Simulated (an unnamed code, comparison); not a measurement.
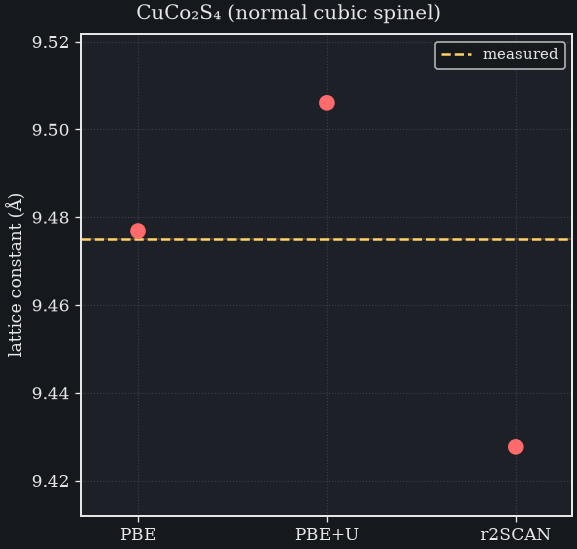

The picture above shows the lattice constant a (Fd-3m, standard setting) by several levels of theory beside the measured value for CuCo₂S₄ (normal cubic spinel), space group Fd-3m (No. 227).

Computed with the unnamed code: density functional and related methods for the ideal system with static nuclei, beside a published experiment.

The measurement: powder XRD, Rietveld; sulfurized, nearly stoichiometric, with about 15 wt% CoS2-like impurity.

Settings: PBE: 420 eV, k mesh 6×6×6, own relaxed cell; PBE+U: 420 eV, k mesh 4×4×4, own relaxed cell; r2SCAN: 500 eV, k mesh 6×6×6, own relaxed cell.

Levels marked +U use U_eff: Co 3.3 eV.

Question: What is the measured value?

Answer: The measured value is 9.4750 ± 0.0002 Å.

Question: Which level comes nearest, and how far is each from the measurement?

Answer: Nearest: PBE. From nearest to farthest: PBE 9.477 (under 0.05 % off); PBE+U 9.506 (+0.3 %); r2SCAN 9.428 (−0.5 %) (values in Å).

Caveats: about the measurement: nearly stoichiometric main phase in a two-phase sample with 14.8 wt% Cu-doped CoS2 impurity; about the measurement and the calculation: same cubic cell constant of the same spinel phase; measured at finite temperature, computed static.

Notes kept with the whole set of runs made for this paper; some concern runs or levels that aren't shown here:
- The PBE+U ground-state run lost its starting moments.

The computed values:

```
  source  lattice constant (Å)
     PBE                 9.477
   PBE+U                 9.506
  r2SCAN                 9.428
measured                 9.475
```

Time and hardware: 6 of the runs behind this (unnamed code; inputs of 14 atoms) took 7.3 to 21 s of wall time each (median 14 s), on 4 to 8 threads of various Intel Xeon processors. For example: PBE cell relaxation, 7.3 s on 4 threads; PBE+U relaxation, 9.2 s on 8 threads; r2SCAN cell relaxation, 15 s on 8 threads; PBE single point, 18 s on 4 threads; r2SCAN single point, 21 s on 8 threads. The times give a sense of scale, and aren't a controlled comparison. The hosts were shared, and the unnamed code was a development build.
